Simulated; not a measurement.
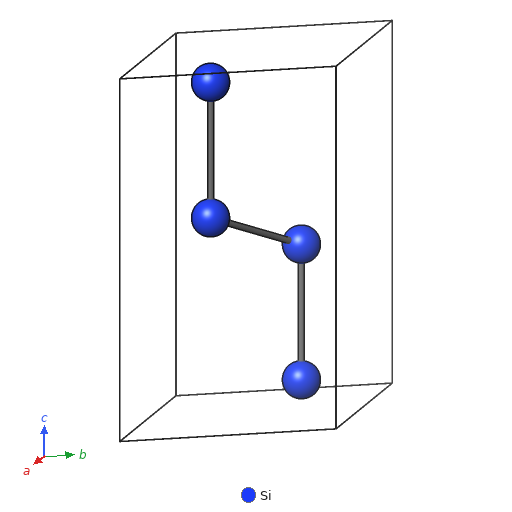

System: Si, space group P6_3/mmc (No. 194). The picture shows the cell.

Structure:
```xyz
4
Lattice="3.8313 0.0000 0.0000 -1.9157 3.3180 0.0000 0.0000 0.0000 6.3326" Properties=species:S:1:pos:R:3 pbc="T T T"
Si    0.0000    2.2120    0.3990
Si    1.9157    1.1060    3.5653
Si    0.0000    2.2120    2.7673
Si    1.9157    1.1060    5.9336
```

Calculation: deformation of a crystal at fixed volume, lengths along the axis scaled against those across it, fractional coordinates fixed, by plane-wave density functional theory with PAW datasets, free energies less that of the undisturbed cell, pressure positive in compression; scalar-relativistic. Level: LDA, no spin polarisation.

- wave cutoff: 420 eV
- k mesh: 12×12×6
- occupations: Gaussian
- smearing width: 0.03 eV
- k shift: (0, 0, 0) (mesh steps)
- start: as given
- path: axial
- axis direction: (0, 0, 1) (Cartesian unit vector)

Describe the result: the energy change and pressure against relative axial ratio. The relative axial ratio takes the values 0.85, 0.92, 0.96, 1.00, 1.05, 1.10, 1.20.

The energy change is 277 meV/atom at relative axial ratio 0.85 and 247 meV/atom at 1.20; the lowest computed point is at relative axial ratio 1.00 (0 meV/atom). The pressure goes from 2.059 GPa at relative axial ratio 0.85 to 1.475 GPa at 1.20, not monotonically, with a low of −2.041 GPa at 1.00, and changes sign near 0.90 and 1.14.

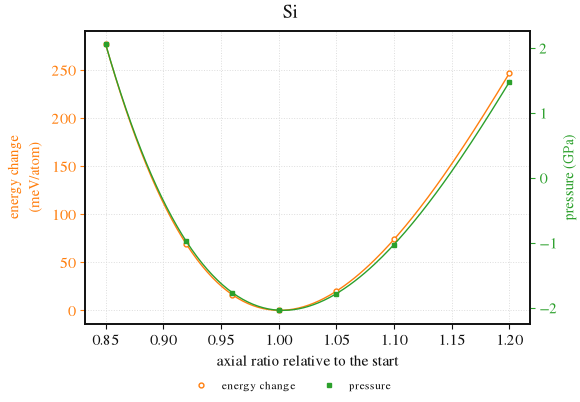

Keep in mind: gap closes along the scan on a mesh chosen for the insulator; narrow smearing for a metal; reference crystal is not relaxed; the atomic fractions, and in a volume scan the shape, are frozen while scaling, which makes layered, chain and framework solids too stiff.

Time and hardware: 7 of the runs behind this (LDA single point; inputs of 4 atoms) needed 8.5 to 12 s of wall time each (median 9 s), on one thread of Intel Xeon at 2.5 GHz (Skylake/Cascade Lake). Launch command: `dft run input.yaml --threads 1 --pin off --max-ram 2560MiB --backend cpu --events-out ev --progress --plain --runs-dir out`. The hosts were shared, and the program was a development build.
